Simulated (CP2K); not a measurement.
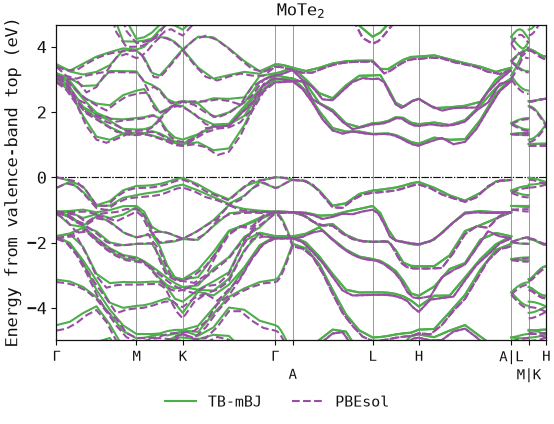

Band structures of MoTe2, space group P6_3/mmc (No. 194), 6 atoms in the cell (a = 3.518 Å, c = 13.974 Å (hexagonal axes)), by two methods on the same cell. Each is counted from its own valence-band top.

Question: How do the methods compare?

Answer: TB-mBJ gives a gap of 0.83 eV along the path and PBEsol gives a gap of 0.68 eV along the path.

Settings. TB-mBJ: POTENTIAL_UZH Te GTH-PBE-q6, Mo GTH-PBE-q14; TZVP-MOLOPT-PBE-GTH basis, no spin polarisation, no spin-orbit coupling, 9×9×2 k mesh, Fermi-Dirac smearing of 0.1 eV (CP2K 2026.2). PBEsol: POTENTIAL_UZH Te GTH-PBE-q6, Mo GTH-PBE-q14; TZVP-MOLOPT-PBE-GTH basis, no spin polarisation, no spin-orbit coupling, 9×9×2 k mesh, Fermi-Dirac smearing of 0.05 eV (CP2K 2026.2).

The potentials were made for another functional. The basis of atomic orbitals isn't converged, which shifts gaps and empty levels. Spin-orbit coupling is left out, which matters for Te and Mo. TB-mBJ: this is a model potential without an energy functional, so only levels have meaning. LDA, GGA and most meta-GGA functionals understate gaps.

Wall-clock times with 6 atoms in the input: PBEsol band structure, 30 s on 2 threads of Arm Neoverse V2; TB-mBJ band structure, 2.8 min on 4 MPI ranks of Intel Xeon 6975P-C (Granite Rapids). This isn't a like-for-like benchmark. The hosts were shared, so the times are rough.
